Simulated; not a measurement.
Read the following structure.

```
Si Ge
1.0
     5.59824    0.00000    0.00000
     0.00000    5.59824    0.00000
     0.00000    0.00000    5.59824
Si Ge
4 4
Direct
  0.00000 0.00000 0.00000
  0.00000 0.50000 0.50000
  0.50000 0.00000 0.50000
  0.50000 0.50000 0.00000
  0.75000 0.75000 0.75000
  0.75000 0.25000 0.25000
  0.25000 0.75000 0.25000
  0.25000 0.25000 0.75000
```

Question: Work out the structure from the coordinates.

Answer: Its composition is SiGe. It belongs to space group F-43m (No. 216) and has a face-centred cubic lattice. Among the common structure types it is zinc blende (sphalerite type). Cell content: 4 Si, 4 Ge, that is 4 formula units. The polyhedra are GeSi4 tetrahedra; they share corners. Each Si has four Ge in a tetrahedral arrangement at 2.42 Å. Ge is surrounded by four Si in a tetrahedral arrangement at 2.42 Å. The bonds build a three-dimensional framework.

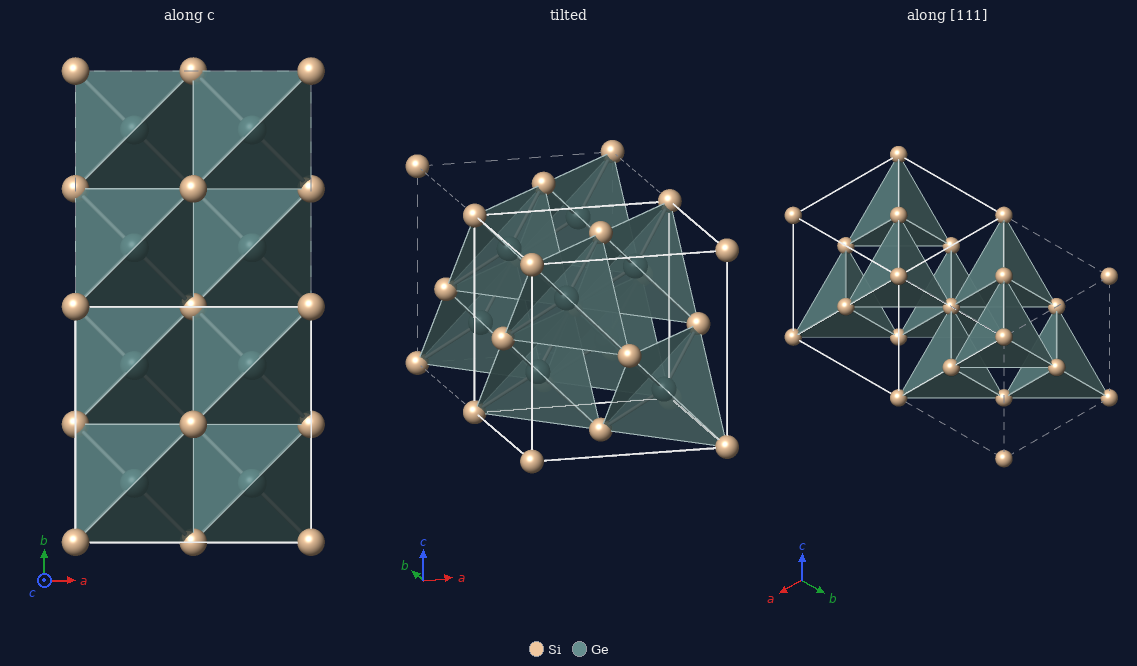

Drawn in the polyhedral manner and seen along the c axis, slightly off an axis and along [111]. A block of 1×2×1 cells is shown, with one conventional unit cell in solid outline. Colours: silicon light orange, germanium teal.

Origin of the cell: a structure listed in the Materials Project. Earlier steps of the study may have refined or changed the cell and positions. The program was used for an electronic-structure calculation on it.

Cost: a run of the PBE single point behind this (32 atoms in its input) took 7.3 s of wall time on 4 threads (processor not recorded). The command was `dft run input.yaml --threads 4 --pin off --max-ram 6144MiB --backend cpu --events-out ev --progress --plain --runs-dir out`. The program was a development build.
